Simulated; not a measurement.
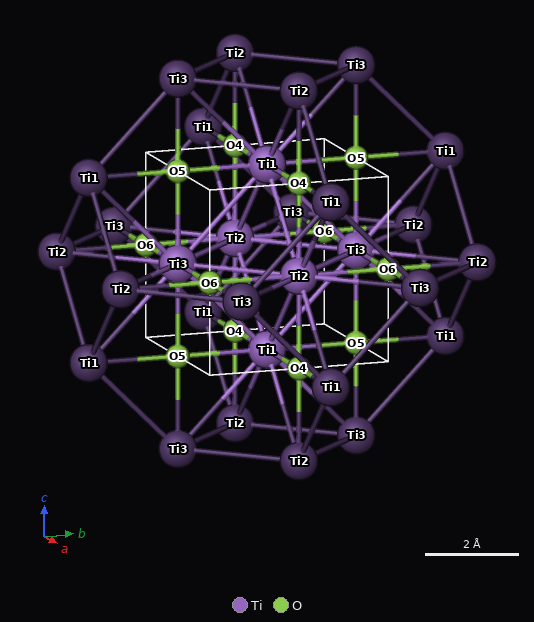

Figure 1. The input geometry of run A (ball-and-stick view of the cell of the calculation, seen slightly off an axis; neighbours outside the cell are drawn fainter; atoms are numbered from 1 in the order of the input). An atom can appear more than once, as a periodic image. Near neighbours in the periodic cell (some may lie outside the picture): Ti has 4 O at 2.04 Å and 8 Ti at 2.89 Å; O has 4 Ti at 2.04 Å.

# TiO: a changed input and its effect

System: TiO (6 atoms in the cell).
Method of run A: DFT r2SCAN, scalar-relativistic, plane waves, PAW, no spin polarisation.

The structure derives from a Materials Project entry. Text and figures count atoms from 1; the logs count them from 0 in places.

### Input, run A
```yaml
crystal:
  lattice:
    - [4.086668, 0.0, 0.0]
    - [0.0, 4.086668, 0.0]
    - [0.0, 0.0, 4.086668]
  atoms:
    - { symbol: Ti, position: [0.5, 0.5, 0.0] }
    - { symbol: Ti, position: [0.0, 0.5, 0.5] }
    - { symbol: Ti, position: [0.5, 0.0, 0.5] }
    - { symbol: O, position: [0.0, 0.5, 0.0] }
    - { symbol: O, position: [0.5, 0.0, 0.0] }
    - { symbol: O, position: [0.0, 0.0, 0.5] }
basis:
  ecutwfc: 500
kpoints:
  mp_grid: { grid: [10, 10, 10] }
hamiltonian:
  xc: r2scan
scf:
  occupations: { method: gaussian, width: 0.1 }
  lower_state_search: "off"
output:
  forces: true
  stress: true
  eigenvalues: true
```

Launched with:
```bash
dft run input.yaml --threads 1 --pin off --max-ram 2560MiB --backend cpu --events-out ev --progress --plain --runs-dir out
```

Hardware: 1 thread of Intel Xeon @ 2.50GHz (Skylake/Cascade Lake), 189 GiB of memory available, shared host.

### Output, shortened to warnings, some set-up lines, iterations and results (run A)
```
Basis set: ecut = 500 eV, 1743 PW (Γ), exchange–correlation on 120×120×120 points (64 copies of the dense FFT grid, shifted against one another)
Symmetry: 48 space group operations
k-points: 56 of 1000
Initial density: superposition of atomic densities (neutral atoms: chi_scale 0, normalization atom), corrected by the library's trained network
[...]
SCF iter   1: F=-9226.756721 eV  HF=-9226.952707 eV  |F-HF|=1.96e-1  |Δ(HF+E_count)|=         —  Δρ=2.28e-2  dr2=4.38e-1  dr2_τ=2.93e-1  ethr=1.77e-3  ⟨swp⟩=4.6  Hψ=7597  …
SCF iter   2: F=-9226.993875 eV  HF=-9227.055344 eV  |F-HF|=6.15e-2  |Δ(HF+E_count)|=   1.03e-1  Δρ=1.36e-2  dr2=8.26e-2  dr2_τ=2.52e-2  ethr=8.11e-4  ⟨swp⟩=3.2  Hψ=4059  …
SCF iter   3: F=-9227.039426 eV  HF=-9227.044354 eV  |F-HF|=4.93e-3  |Δ(HF+E_count)|=   1.10e-2  Δρ=2.87e-3  dr2=6.15e-3  dr2_τ=3.51e-4  ethr=1.53e-4  ⟨swp⟩=2.1  Hψ=3144  …
SCF iter   4: F=-9227.043556 eV  HF=-9227.043544 eV  |F-HF|=1.20e-5  |Δ(HF+E_count)|=   8.10e-4  Δρ=5.94e-4  dr2=1.25e-4  dr2_τ=3.01e-5  ethr=1.14e-5  ⟨swp⟩=2.0  Hψ=2962  …
SCF iter   5: F=-9227.043608 eV  HF=-9227.043587 eV  |F-HF|=2.05e-5  |Δ(HF+E_count)|=   4.29e-5  Δρ=1.89e-4  dr2=1.28e-5  dr2_τ=1.00e-6  ethr=2.32e-7  ⟨swp⟩=2.0  Hψ=3463  …
SCF iter   6: F=-9227.043614 eV  HF=-9227.043612 eV  |F-HF|=2.08e-6  |Δ(HF+E_count)|=   2.49e-5  Δρ=5.88e-5  dr2=1.14e-6  dr2_τ=5.08e-8  ethr=2.36e-8  ⟨swp⟩=2.0  Hψ=2518  …
SCF iter   7: F=-9227.043614 eV  HF=-9227.043614 eV  |F-HF|=2.82e-8  |Δ(HF+E_count)|=   2.39e-6  Δρ=1.22e-5  dr2=7.60e-8  dr2_τ=2.48e-9  ethr=1.85e-10  ⟨swp⟩=8.3  Hψ=8168  …
SCF 1 converged in 7 iterations: F = -9227.043614 eV  dr2 = 7.60e-8
SCF converged after 7 iterations
Free energy (F): -9227.043614 eV
Harris-Foulkes:  -9227.043614 eV  (|F-HF|=2.82e-8)
Internal energy: -9227.017211 eV  (E = F + TS)
E sigma→0 (E₀):  -9227.030413 eV
Entropy (-TS):   -0.026404 eV (-4.401 meV/atom)
Fermi energy:    12.879276 eV
--- Per-component energies (eV) ---
  E_band       = -516.037625
  E_kinetic    = 1350.525583
  E_local      = -3338.106006  (includes V_loc(G=0)·N_el)
  E_nonlocal   = 160.301423
  E_hartree    = 1315.607956
  E_xc         = -501.774060
  E_vxc        = -719.305047  (∫ρ·V_xc dr)
  E_paw        = -3648.668858  (= ΣΔE_a)
  E_vpaw       = -648.451742  (= ΣTr[D̂ρ^β])
  E_aug_tail   = 0.003204  (compensation charges beyond the density's cutoff)
  E_vtau       = 47.792293  (kinetic-family band-sum trace: ∫τ·v_τ [+ j·A + Jᵃ·Aᵃ] dr)
  E_ewald      = -4564.050259
  E_core_change = -0.856194  (= ΣΔE_core)
  E_smearing   = -0.026404  (= −TS)
  E_closure    = -0.000000  (closes the sum)
  Σ components = -9227.043614   (vs F -9227.043614, Δ=0.00e0)
--- Forces (eV/Å), atoms counted from 1 ---
  atom   1  Ti     0.00000000     0.00000000     0.00000000
  atom   2  Ti     0.00000000     0.00000000     0.00000000
  atom   3  Ti     0.00000000    -0.00000000    -0.00000000
  atom   4  O      0.00000000     0.00000000    -0.00000000
  atom   5  O      0.00000000     0.00000000    -0.00000000
  atom   6  O      0.00000000    -0.00000000    -0.00000000
  max |Σ_I F_I| component: 1.08e-28 eV/Å
--- Stress (GPa, compression-positive) ---
       -4.791020      -0.000000       0.000000
       -0.000000      -4.791020       0.000000
       -0.000000       0.000000      -4.791020
  P = ⅓ Tr σ = -4.7910 GPa (-47.910 kbar)
```

For run B the input was changed thus:
```diff
-    - [4.086668, 0.0, 0.0]
-    - [0.0, 4.086668, 0.0]
-    - [0.0, 0.0, 4.086668]
+    - [3.8862927068, 0.0, 0.0]
+    - [0.0, 3.8862927068, 0.0]
+    - [0.0, 0.0, 3.8862927068]
```

How does run B compare with run A?

With the same functional and potentials, run B lies 137.0 meV per atom higher. The pressure goes from −4.79 to 37.57 GPa. The volume per atom goes from 11.38 to 9.78 Å³. The number of SCF iterations is the same. The plane waves at Γ go from 1743 to 1503.

### Output, shortened to warnings, some set-up lines, iterations and results (run B)
```
Basis set: ecut = 500 eV, 1503 PW (Γ), exchange–correlation on 120×120×120 points (64 copies of the dense FFT grid, shifted against one another)
Symmetry: 48 space group operations
k-points: 56 of 1000
Initial density: superposition of atomic densities (neutral atoms: chi_scale 0, normalization atom), corrected by the library's trained network
[...]
SCF iter   1: F=-9226.074391 eV  HF=-9226.007842 eV  |F-HF|=6.65e-2  |Δ(HF+E_count)|=         —  Δρ=1.89e-2  dr2=2.37e-1  dr2_τ=3.98e-1  ethr=1.77e-3  ⟨swp⟩=4.7  Hψ=7663  …
SCF iter   2: F=-9226.195485 eV  HF=-9226.232193 eV  |F-HF|=3.67e-2  |Δ(HF+E_count)|=   2.24e-1  Δρ=1.08e-2  dr2=4.54e-2  dr2_τ=1.27e-2  ethr=4.39e-4  ⟨swp⟩=2.8  Hψ=4203  …
SCF iter   3: F=-9226.219652 eV  HF=-9226.221737 eV  |F-HF|=2.08e-3  |Δ(HF+E_count)|=   1.05e-2  Δρ=2.64e-3  dr2=3.59e-3  dr2_τ=2.71e-4  ethr=8.41e-5  ⟨swp⟩=2.8  Hψ=3656  …
SCF iter   4: F=-9226.221815 eV  HF=-9226.221707 eV  |F-HF|=1.08e-4  |Δ(HF+E_count)|=   2.99e-5  Δρ=6.02e-4  dr2=9.48e-5  dr2_τ=1.81e-5  ethr=6.65e-6  ⟨swp⟩=2.0  Hψ=2829  …
SCF iter   5: F=-9226.221834 eV  HF=-9226.221830 eV  |F-HF|=4.26e-6  |Δ(HF+E_count)|=   1.23e-4  Δρ=2.45e-4  dr2=2.44e-5  dr2_τ=1.43e-6  ethr=1.76e-7  ⟨swp⟩=2.0  Hψ=3240  …
SCF iter   6: F=-9226.221843 eV  HF=-9226.221842 eV  |F-HF|=1.40e-6  |Δ(HF+E_count)|=   1.22e-5  Δρ=6.23e-5  dr2=1.19e-6  dr2_τ=5.35e-8  ethr=4.52e-8  ⟨swp⟩=2.0  Hψ=3010  …
SCF iter   7: F=-9226.221844 eV  HF=-9226.221844 eV  |F-HF|=4.27e-9  |Δ(HF+E_count)|=   1.75e-6  Δρ=7.48e-6  dr2=2.43e-8  dr2_τ=1.83e-9  ethr=1.85e-10  ⟨swp⟩=8.3  Hψ=8491  …
SCF 1 converged in 7 iterations: F = -9226.221844 eV  dr2 = 2.43e-8
SCF converged after 7 iterations
Free energy (F): -9226.221844 eV
Harris-Foulkes:  -9226.221844 eV  (|F-HF|=4.27e-9)
Internal energy: -9226.199657 eV  (E = F + TS)
E sigma→0 (E₀):  -9226.210750 eV
Entropy (-TS):   -0.022186 eV (-3.698 meV/atom)
Fermi energy:    15.588933 eV
--- Per-component energies (eV) ---
  E_band       = -379.937905
  E_kinetic    = 1377.878220
  E_local      = -3024.758398  (includes V_loc(G=0)·N_el)
  E_nonlocal   = 162.521358
  E_hartree    = 1220.382161
  E_xc         = -508.414018
  E_vxc        = -728.696238  (∫ρ·V_xc dr)
  E_paw        = -3653.585867  (= ΣΔE_a)
  E_vpaw       = -655.552475  (= ΣTr[D̂ρ^β])
  E_aug_tail   = 0.003471  (compensation charges beyond the density's cutoff)
  E_vtau       = 47.906171  (kinetic-family band-sum trace: ∫τ·v_τ [+ j·A + Jᵃ·Aᵃ] dr)
  E_ewald      = -4799.370390
  E_core_change = -0.856194  (= ΣΔE_core)
  E_smearing   = -0.022186  (= −TS)
  E_closure    = -0.000000  (closes the sum)
  Σ components = -9226.221844   (vs F -9226.221844, Δ=0.00e0)
--- Forces (eV/Å), atoms counted from 1 ---
  atom   1  Ti     0.00000000     0.00000000     0.00000000
  atom   2  Ti     0.00000000    -0.00000000    -0.00000000
  atom   3  Ti     0.00000000    -0.00000000    -0.00000000
  atom   4  O      0.00000000    -0.00000000    -0.00000000
  atom   5  O      0.00000000     0.00000000     0.00000000
  atom   6  O      0.00000000     0.00000000     0.00000000
  max |Σ_I F_I| component: 1.19e-28 eV/Å
--- Stress (GPa, compression-positive) ---
       37.570432      -0.000000       0.000000
       -0.000000      37.570432       0.000000
        0.000000       0.000000      37.570432
  P = ⅓ Tr σ = 37.5704 GPa (375.704 kbar)
```

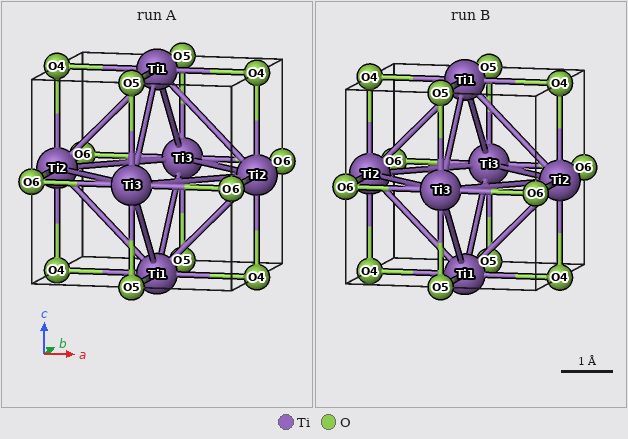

Figure 2. The two input geometries at one scale (ball-and-stick view of the cell of the calculation, seen slightly off an axis). No atom moves by more than 0.005 Å relative to the cell. The volume changes by −14.0 %, with a = b = c 4.087 → 3.886 Å (−4.9 %). Among the contacts that change: Ti1–Ti2 2.890 → 2.748 Å, Ti1–O4 2.043 → 1.943 Å.

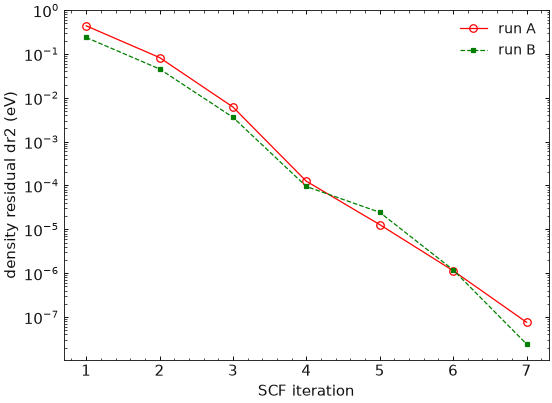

Figure 3. Convergence of the two runs: density residual dr2 against the SCF iteration. Run A takes 7 iterations in all, and run B takes 7.

### The two runs side by side

| quantity | run A | run B |
| --- | --- | --- |
| outcome | converged | converged |
| free energy per atom (eV) | −1537.8406 | −1537.7036 |
| energy per atom, smearing taken to zero (eV) | −1537.8384 | −1537.7018 |
| gap on the mesh (eV) | 0.00 | 0.00 |
| pressure (GPa) | −4.79 | 37.57 |
| volume per atom (Å³) | 11.38 | 9.78 |
| largest force (eV/Å) | 0.000 | 0.000 |
| SCF iterations | 7 | 7 |
| irreducible k-points | 56 | 56 |
| plane waves at Γ | 1743 | 1503 |
| wall time (shared host) | 29 s | 33 s |

For run B: The cell is under a pressure of 38 GPa at this level, so it is not at its volume of zero pressure.
